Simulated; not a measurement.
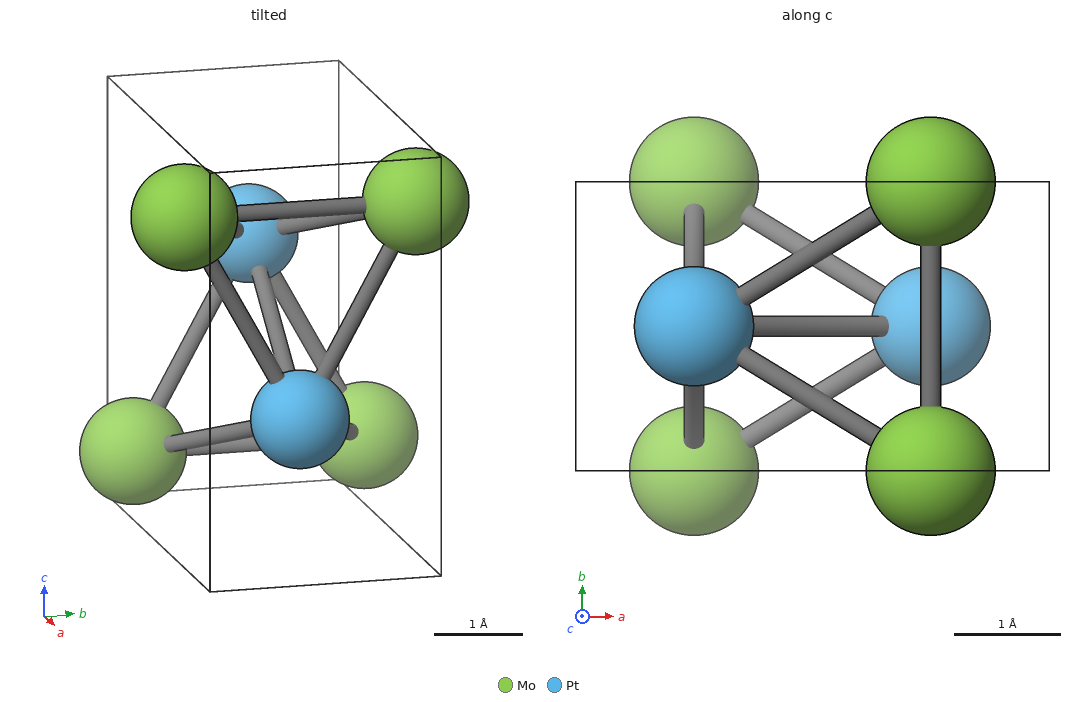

This ball-and-stick model is shown slightly off an axis and along the c axis. The conventional unit cell is outlined; an atom on or near a face, edge or corner is repeated at each equivalent position.

MoPt, space group Pmma (No. 51), a = 4.502 Å, b = 2.749 Å, c = 4.970 Å, α = 90.00°, β = 90.00°, γ = 90.00°. The structure comes from a structure listed in the Materials Project. Earlier steps of the study may have refined or changed the cell and positions. The program was used for an electronic-structure calculation on it.

This one geometry was computed with an electronic-structure code (DFT, plane waves, PAW) at four levels of theory: PBEsol, PBE, r2SCAN and PBE with spin-orbit coupling.

**Which level gives the highest pressure at this volume, and what does that say about its equilibrium volume?**

Highest: PBE (0.0 GPa) and PBE with spin-orbit coupling (-0.3 GPa), which points to the largest equilibrium volume. Lowest, with the smallest volume: PBEsol (-9.3 GPa). Levels within 0.5 GPa of each other can't be told apart.

**How does the band gap change with the level of theory?**

All levels give a metal.

**Collect the results in a table.**

| level | cutoff (eV) | k-mesh of the run's cell | gap (eV) | pressure (GPa) |
| --- | --- | --- | --- | --- |
| PBEsol | 420 | 10×16×8 | metal | -9.3 |
| PBE | 420 | 10×16×8 | metal | 0.0 |
| r2SCAN | 500 | 10×16×8 | metal | -4.7 |
| PBE with spin-orbit coupling | 420 | 10×16×8 | metal | -0.3 |

Gaps are taken on the k-mesh or band path of each run.

Wall-clock times with 4 atoms in the input: PBEsol single point, 71 s; PBE single point, 72 s; r2SCAN single point, 2 min; PBE single point with spin-orbit coupling, 2.9 min. They ran on one thread of Intel Xeon 6975P-C (Granite Rapids). Launch command: `dft run input.yaml --threads 1 --pin off --max-ram 2560MiB --backend cpu --events-out ev --progress --plain --runs-dir out`. This isn't a like-for-like benchmark. The hosts were shared, so the times are rough. The program was a development build.
